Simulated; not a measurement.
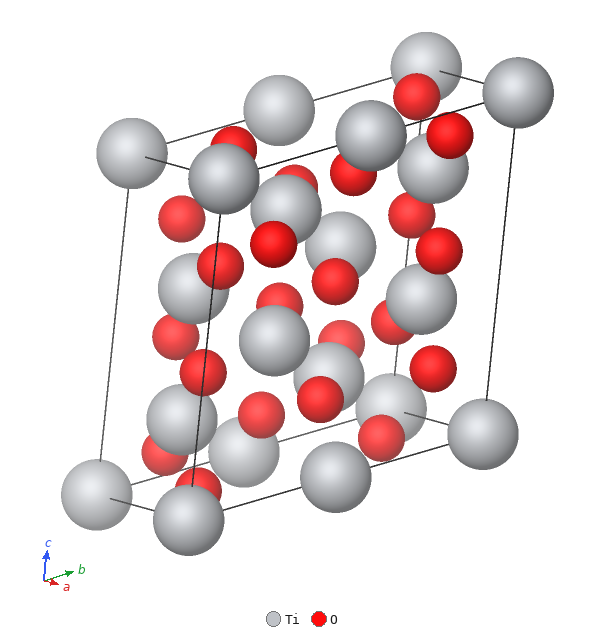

Structure drawing (spheres-only), viewed slightly off an axis. The conventional unit cell is drawn as a box. Cell: a = 5.584 Å, b = 7.124 Å, c = 8.487 Å, α = 69.67°, β = 75.38°, γ = 71.45°.

Its composition is Ti₅O₉. The atoms follow space group P-1 (No. 2); the Bravais lattice is primitive triclinic. The cell has 28 atoms, namely 10 Ti, 18 O.

Origin of the cell: a structure listed in the Materials Project. Earlier steps of the study may have refined or changed the cell and positions. It was run through an electronic-structure code as a DFT input.

Cost: the PBE single point behind this (28 atoms in its input) needed 43 s of wall time on 8 threads of Arm Neoverse V1, with a peak memory of 2.7 GiB. The host was shared with other jobs. The program was a development build.
